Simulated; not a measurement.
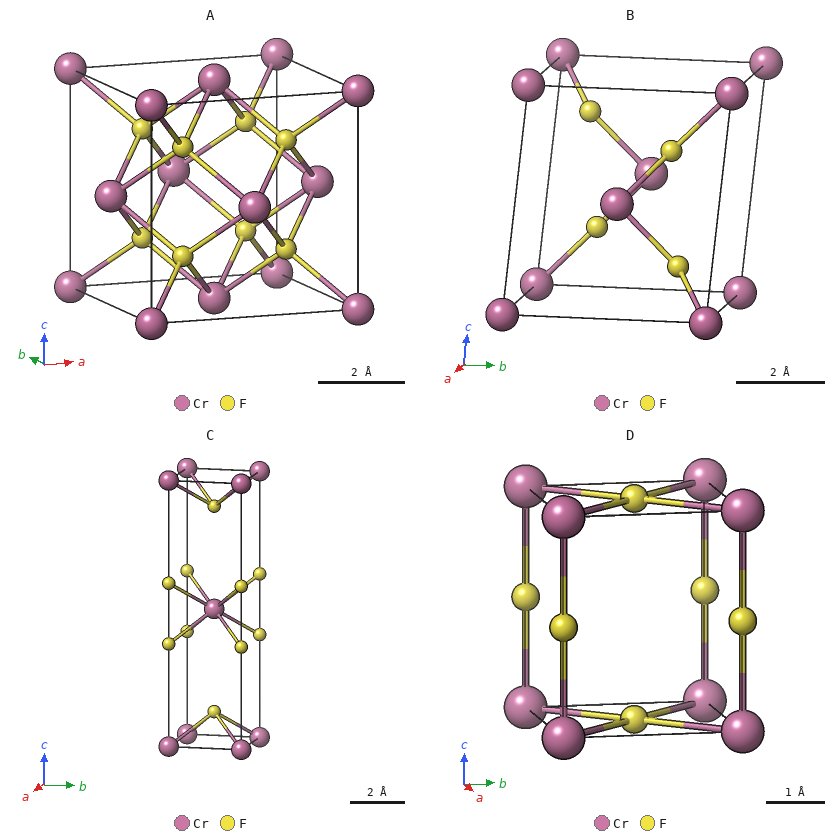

Four structures of CrF2, each relaxed to rest (conventional cells in solid outline, small ones repeated, each panel with its own scale). Method: DFT PBE, scalar-relativistic, plane waves, PAW, with collinear spins.

**Give the type and space group of each panel.**

A: fluorite (CaF₂ type), Fm-3m; B: 6 atoms a cell on a primitive monoclinic lattice, P2_1/c; C: 6 atoms a cell on a body-centred tetragonal lattice, I4/mmm; D: 3 atoms a cell on a primitive tetragonal lattice, P4/mmm.

**Rank them by energy, lowest first.**

B, then D (+148 meV/atom), A (+236 meV/atom) and C (+625 meV/atom), energies at zero smearing.

**Collect the results in a table.**

| panel | structure | E − E(lowest) (meV/atom) | volume (Å³/atom) | gap (eV) |
| --- | --- | --- | --- | --- |
| B | P2_1/c | 0 | 13.9 | 0.96 |
| D | P4/mmm | 148 | 13.1 | metal |
| A | Fm-3m | 236 | 11.7 | metal |
| C | I4/mmm | 625 | 13.2 | metal |

Some of these may be structure types tried for this composition rather than known phases, and the most stable form need not be among them. Gaps are taken on the k-mesh, the band path or extra points of each run.

Time and hardware: 4 timed runs behind this (inputs of 3 to 6 atoms) took 59 s to 21 min of wall time each, on one thread of Arm Neoverse V1 or Intel Xeon 6975P-C (Granite Rapids). The hosts were shared with other jobs. The program was a development build.
